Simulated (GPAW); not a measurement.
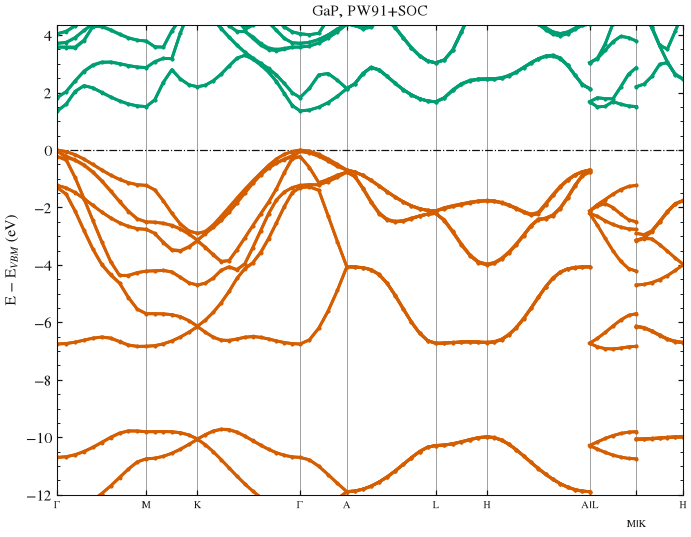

Band structure. Energies are counted from the top of the valence band.

Which Bravais lattice do the labels of the path belong to?

Answer. A hexagonal (primitive) lattice: the path Γ–M–K–Γ–A–L–H–A|L–M|K–H runs through the special points of its Brillouin zone.

Calculation on wurtzite GaP, space group P6_3mc (No. 186), 4 atoms in the cell; a = 3.842 Å, c = 6.333 Å (hexagonal axes).

Level of theory: PW91, PAW data sets generated in the run's folder for this functional, spin-orbit coupling, no magnetisation, 6×6×3 k mesh, 600 eV cutoff, Fermi-Dirac smearing of 0.05 eV; code GPAW 26.7.0.

Metal, semiconductor or insulator, and what is the gap?

Answer. The bands leave a gap. The gap along this path is 1.36 eV and direct: both edges lie at Γ.

What are the direct gaps at L, A and K?

Answer. The direct gaps are 3.80 eV at L, 2.83 eV at A and 5.10 eV at K.

How much do the top valence band and the lowest conduction band disperse along the path?

Answer. The top valence band spans 2.9 eV and the lowest conduction band 1.9 eV.

Spin-orbit coupling was added after a scalar SCF, so levels and gaps hold it while energy, forces, pressure and moments don't. This program's spin-orbit splittings come out too wide for heavy elements. LDA, GGA and most meta-GGA functionals understate gaps. The cell is at 4 GPa in this functional. The usual form of GaP is zincblende. The potentials hold the d shell of Ga in the core, which widens gaps.

The PW91 band structure behind this (4 atoms in its input) took 75 s on one thread of Intel Xeon Platinum 8488C (Sapphire Rapids). The host was shared, so the time is rough.
